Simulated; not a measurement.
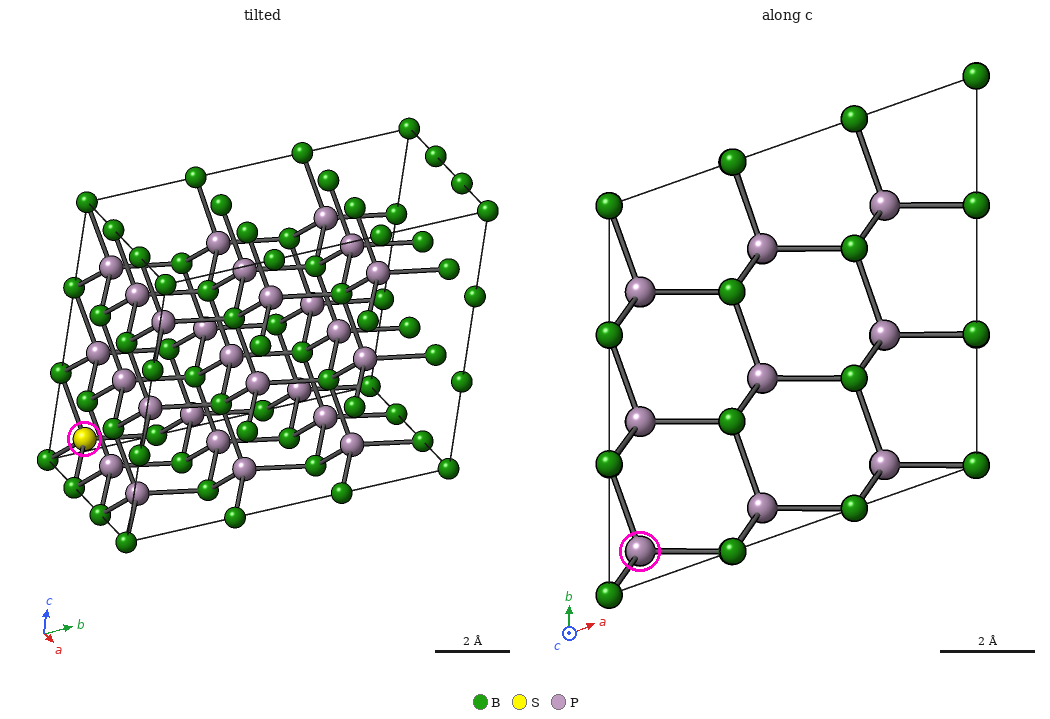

The crystal in a ball-and-stick representation, seen slightly off an axis and along the c axis. The simulation cell is drawn as a box.

Lattice: a = 9.63 Å, b = 9.63 Å, c = 9.63 Å, α = 60.00°, β = 60.00°, γ = 60.00°.

Bonding distances used: B–P up to 2.22 Å, B–S up to 2.19 Å (cut-off distances).

The composition is B$_{27}$P$_{26}$S.

Q: Give the crystal system and centring.

A: Face-centred cubic.

Q: Describe the circled atom and its bonds.

A: It is the only sulfur atom in the cell, bonded to four B in a tetrahedral arrangement at about 2.0 Å.

Q: To which atoms is each P bonded?

A: Each P has four B in a tetrahedral arrangement at about 2.0 Å.

Q: Is the bonded network molecular, chain-like, layered or three-dimensional?

A: The bonds build a three-dimensional framework.

The initial geometry was a structure as deposited in the Crystallography Open Database, repeated into a supercell with a point defect put in. The atoms were relaxed in a fixed cell with DFT, PBE, plane-wave PAW, scalar-relativistic.

Run time: the run behind this (54 atoms in its input) took 9.1 min of wall time on one thread of Arm Neoverse V2. The command was `dft run input.yaml --threads 1 --pin off --max-ram 3072MiB --backend cpu --events-out ev --progress --plain --runs-dir out`. The host was shared with other jobs. The program was a development build.
